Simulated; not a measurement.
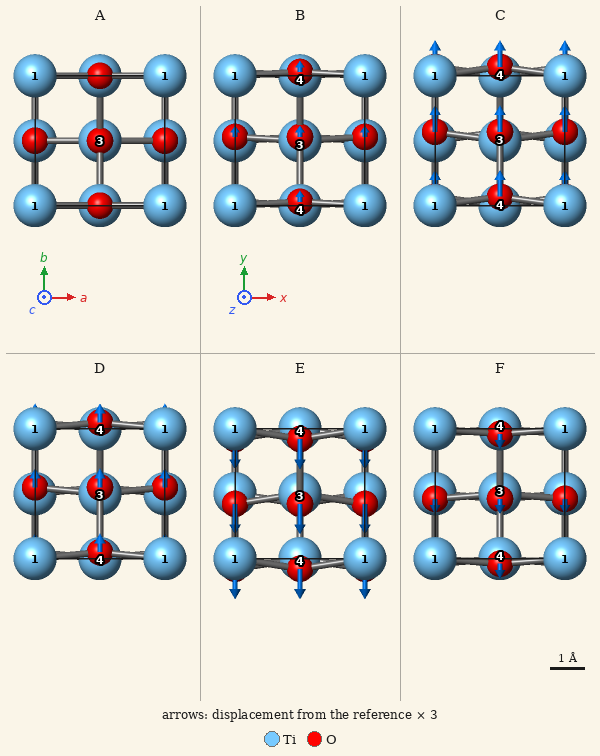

A scan of a crystal of TiO2 (I4_1/amd): the whole O sublattice is shifted rigidly, along Cartesian [0 1 0], all else fixed. Style: ball-and-stick. Shown: the conventional cell (2 times the calculation's cell), along the c axis. Blue arrows: displacements from the reference. Lengths and directions refer to the drawn axes.

The calculation used DFT PBE+U, scalar-relativistic, plane waves, PAW. Settings: plane-wave cutoff 420 eV; k-point mesh 8 × 8 × 8; occupations gaussian; smearing width 0.05 eV; U Ti 4.0 eV; no spin polarisation. Energies (free energies at the smearing named) are counted from the relaxed crystal.

Rank the frames from lowest to highest energy.

Answer. Lowest first: A (the displacement 0.00 Å, 0 meV/cell), B (the displacement 0.1125 Å, 76 meV/cell), F (the displacement −0.15 Å, 148 meV/cell), D (the displacement 0.1875 Å, 256 meV/cell), C (the displacement 0.2625 Å, 628 meV/cell), E (the displacement −0.30 Å, 920 meV/cell). Over the whole scan: of the computed points the lowest is at the displacement 0.00 Å, 0 meV/cell. At the ends of the scan the energy is 920 meV/cell (−0.30 Å) and 920 meV/cell (0.30 Å). A fit over the points gives a curvature at zero of about 11 eV/Å² per cell. The well is symmetric. At the highest point the shortest interatomic distance is 1.67 Å, against 1.96 Å in the reference. The distortion takes the space group from I4_1/amd to Ima2.

Run times: 9 of the runs behind this (PBE+U single point; inputs of 6 atoms) needed 9.7 to 38 s of wall time each (median 24 s), on one thread of Arm Neoverse V2. Launch command: `dft run input.yaml --threads 1 --pin off --max-ram 2560MiB --backend cpu --events-out ev --progress --plain --runs-dir out`. The hosts were shared with other jobs. The program was a development build.
